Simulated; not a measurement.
Given this structure:

```
W Se
1.0
     3.31794    0.00000    0.00000
    -1.65897    3.00272    0.00000
     0.00000    0.00000   16.65814
W Se
1 2
Direct
  0.00000 0.00000 0.50000
  0.33333 0.66667 0.59979
  0.33333 0.66667 0.40021
```

Question: Before looking at a picture, describe the arrangement of atoms.

Answer: Chemical formula WSe$_{2}$. Counting shared atoms by their share gives 1 W, 2 Se, or 3 atoms. The coordination shell of W holds six Se in a trigonal prismatic arrangement at 2.55 to 2.60 Å. Around each Se lie three W in a trigonal pyramidal arrangement at 2.55 to 2.60 Å. Some metal-metal contacts may not be counted. The contacts within bonding distance build WSe2 layers parallel to (001).

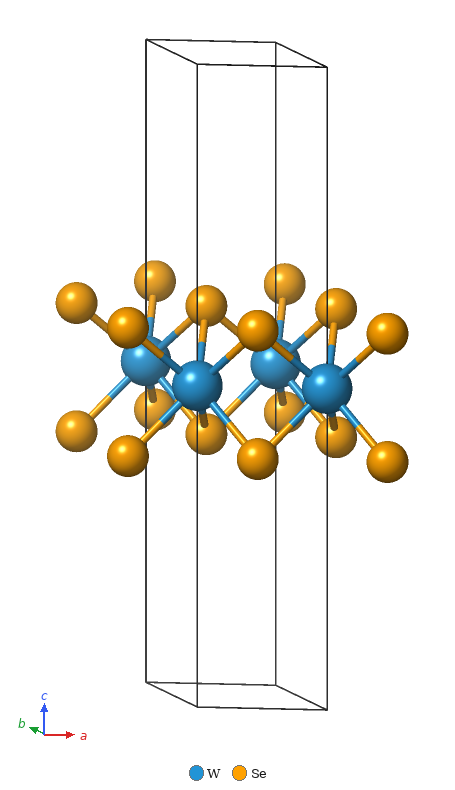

An orthographic ball-and-stick view of the structure, slightly off an axis. Thin lines show the simulation cell, with boundary atoms drawn in all their periodic places. Bonded atoms from the next cells complete the picture.

The model was built from a structure listed in the Materials Project. The cell was then strained or its atoms displaced on purpose. The program was used for an electronic-structure calculation on it.

The PBE+D3(BJ) single point behind this (3 atoms in its input) took 17 s on one thread (processor not recorded). The program was a development build.
